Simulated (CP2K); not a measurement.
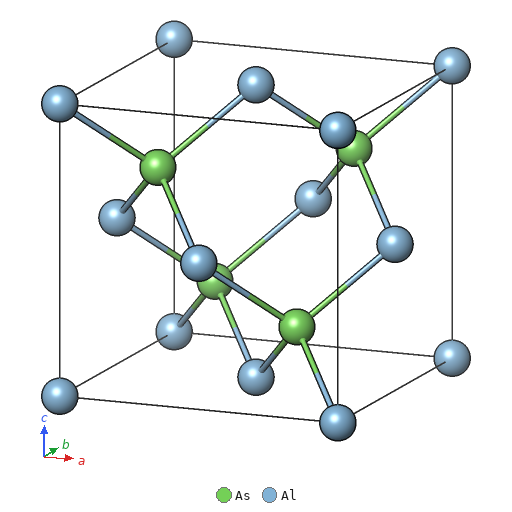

System: AlAs, space group F-43m (No. 216). The picture shows the conventional cell.

The given structure:
```
As Al
1.0
     4.00279    0.00000    0.00000
     2.00140    3.46652    0.00000
     2.00140    1.15551    3.26826
As Al
1 1
Direct
  0.75000 0.75000 0.75000
  0.00000 0.00000 0.00000
```

Computed with CP2K 2026.2: DFT in Gaussian orbitals with a plane-wave density, no spin polarisation; energies at scaled volumes of the given cell, shape and fractions fixed, counted from the fit's minimum, third-order Birch-Murnaghan fit. Level: LDA.

- k mesh: 8×8×8
- occupations: Fermi–Dirac
- smearing width: 0.0259 eV
- potentials: GTH PADE with UZH TZVP basis
- density cutoff: 6123 eV
- program settings: ngrids 5, basis sets As TZVP-MOLOPT-PBE-GTH-q5, basis sets Al TZVP-MOLOPT-PBE-GTH-q3, cutoff ry 450 Ry, rel cutoff ry 60 Ry

Describe the result: the energy and pressure against volume. The volume takes the values 21.31, 21.77, 22.22, 22.67, 23.13, 23.58, 24.04 Å³/atom.

A third-order Birch–Murnaghan fit gives V0 = 22.21 Å³/atom, B0 = 75 GPa and B′ = 4.2. The energy is 9.04 meV/atom at volume 21.31 Å³/atom and 30.69 meV/atom at 24.04 Å³/atom; the lowest computed point is at volume 22.22 Å³/atom (0.00 meV/atom). The pressure falls from 3.36 GPa at volume 21.31 Å³/atom to −5.02 GPa at 24.04 Å³/atom, and changes sign near 22.21 Å³/atom.

```json
{"volume (Å³/atom)": "21.31", "energy (meV/atom)": "9.04", "pressure (GPa)": "3.36"}
{"volume (Å³/atom)": "21.77", "energy (meV/atom)": "2.11", "pressure (GPa)": "1.57"}
{"volume (Å³/atom)": "22.22", "energy (meV/atom)": "0.00", "pressure (GPa)": "-0.05"}
{"volume (Å³/atom)": "22.67", "energy (meV/atom)": "2.22", "pressure (GPa)": "-1.49"}
{"volume (Å³/atom)": "23.13", "energy (meV/atom)": "8.33", "pressure (GPa)": "-2.80"}
{"volume (Å³/atom)": "23.58", "energy (meV/atom)": "17.94", "pressure (GPa)": "-3.97"}
{"volume (Å³/atom)": "24.04", "energy (meV/atom)": "30.69", "pressure (GPa)": "-5.02"}
```

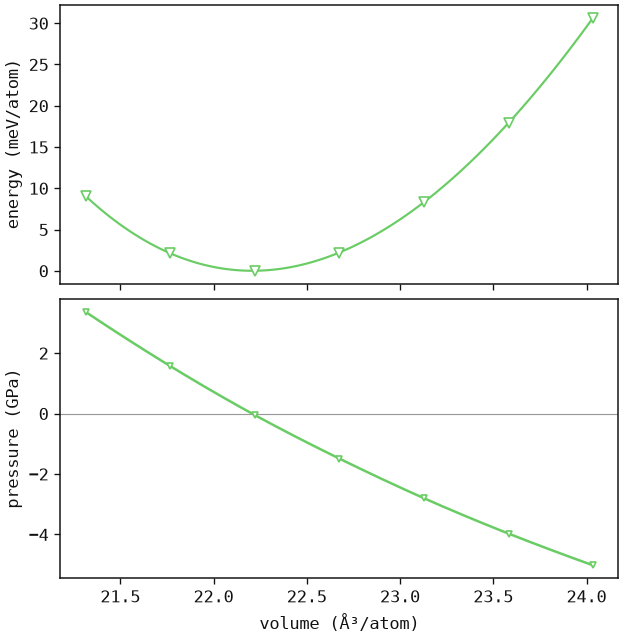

Timing: the LDA equation of state behind this (2 atoms in its input) needed 76 s on 2 threads of Arm Neoverse V2. The host was shared with other jobs.
